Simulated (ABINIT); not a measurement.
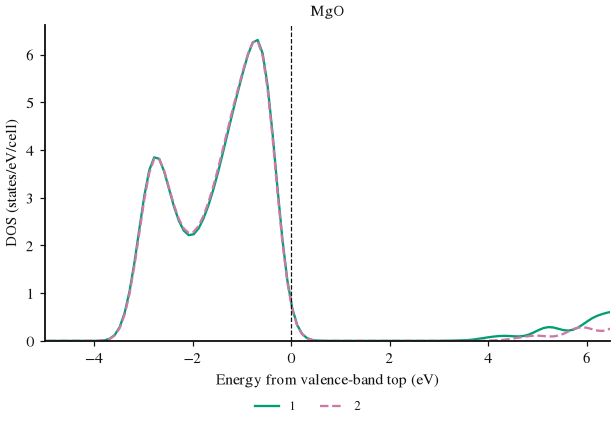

Total densities of states of wurtzite MgO, space group P6_3mc (No. 186), 4 atoms in the cell (a = 3.308 Å, c = 4.983 Å (hexagonal axes)), by two methods on the same cell. The DOS curves are built from the levels of the k mesh with Gaussians 0.55 eV wide, which also blur the band edges; ripples of that width can come from the mesh. Each is counted from its own valence-band top.

Which curve is which? The methods: PBE, r2SCAN.

Answer. 1 is PBE; 2 is r2SCAN. PBE gives a gap of 3.47 eV and r2SCAN gives a gap of 4.14 eV.

Settings. PBE: JTH PAW PBE v2.0, no spin polarisation, no spin-orbit coupling, 9×9×6 k mesh, 626 eV cutoff, Fermi-Dirac smearing of 0.05 eV (ABINIT). r2SCAN: JTH PAW PBE v2.0, no spin polarisation, no spin-orbit coupling, 9×9×6 k mesh, 762 eV cutoff, Fermi-Dirac smearing of 0.05 eV (ABINIT 10.8.3 (patched build)).

Gaps are the smallest over all k points computed. LDA, GGA and most meta-GGA functionals understate gaps. The usual form of MgO is rocksalt. r2SCAN: the PAW data sets were made with another functional.

Wall time of the runs with 4 atoms in the input: PBE band structure, 49 s; r2SCAN band structure, 2.8 min. They ran on one thread of AMD EPYC 9R45 (Zen 5). Launch command: `abinit run.abi > log 2>&1`. This isn't a like-for-like benchmark. The hosts were shared with other jobs.
